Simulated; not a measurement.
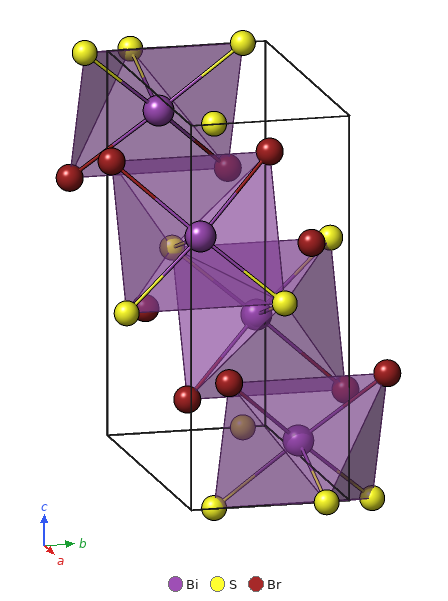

A polyhedral rendering, viewed slightly off an axis. Lines trace the edges of the conventional unit cell. A few atoms beyond the faces are included. Cell: a = 8.03 Å, b = 4.02 Å, c = 9.72 Å, α = 90.00°, β = 90.00°, γ = 90.00°.

The model is a structure as deposited in the Crystallography Open Database, scaled to 100.5 % of the listed volume; its atoms and cell weren't optimised. It was run through an electronic-structure code as a DFT input.

Question: Describe the crystal.

Answer: It has the composition BiSBr. Space group Pnma (No. 62), lattice primitive orthorhombic. There are 12 atoms in the cell: 4 Bi, 4 S, 4 Br. Around each Bi lie three S and two Br in a distorted square pyramidal arrangement (about 2.7 to 2.9 Å to S, 2.9 Å to Br). The S atoms are each bonded to three Bi in a trigonal pyramidal arrangement at about 2.7 to 2.9 Å. About every Br there are two Bi in a bent arrangement at about 2.9 Å. The bonds build BiSBr chains along [010].

Electronic-structure method: DFT, PAW plane waves, r2SCAN. Parameters: a cutoff energy of 500 eV, k-points about 0.26 Å⁻¹ apart, Gaussian smearing of 0.028 eV, no spin polarisation.

Question: Is the electronic structure metallic or gapped?

Answer: A semiconductor at this level, with a gap of 1.40 eV on the k-mesh.

Question: What does a Bader analysis give?

Answer: Bi +1.40 e; S -0.84 e; Br -0.56 e.

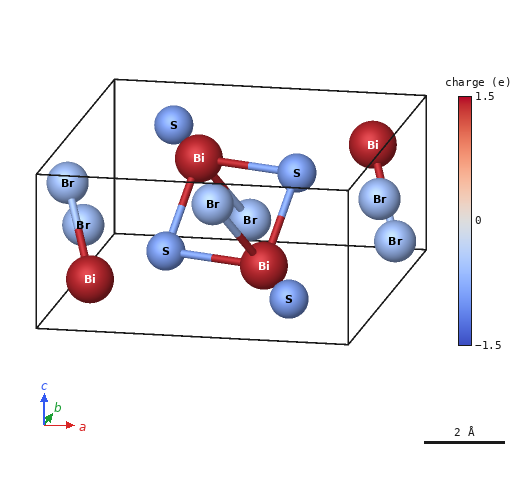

The atoms coloured by those charges. The run's cell of 12 atoms is drawn, so axes and origin can differ from the first picture.

Question: Can this geometry be taken as optimised?

Answer: No. The largest force is 1.77 eV/Å, on S. The pressure is 4.2 GPa. The stress isn't hydrostatic: its largest component is 7.9 GPa in size.

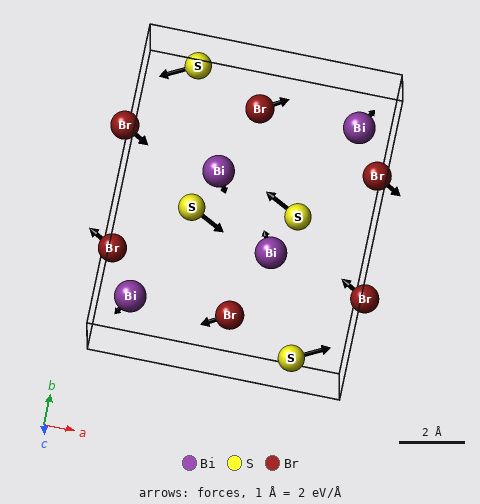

The forces as arrows. The run's cell of 12 atoms is drawn, so axes and origin can differ from the first picture.

The run behind this (12 atoms in its input) took 1.9 min (wall time) on one thread (processor not recorded). The program was a development build.
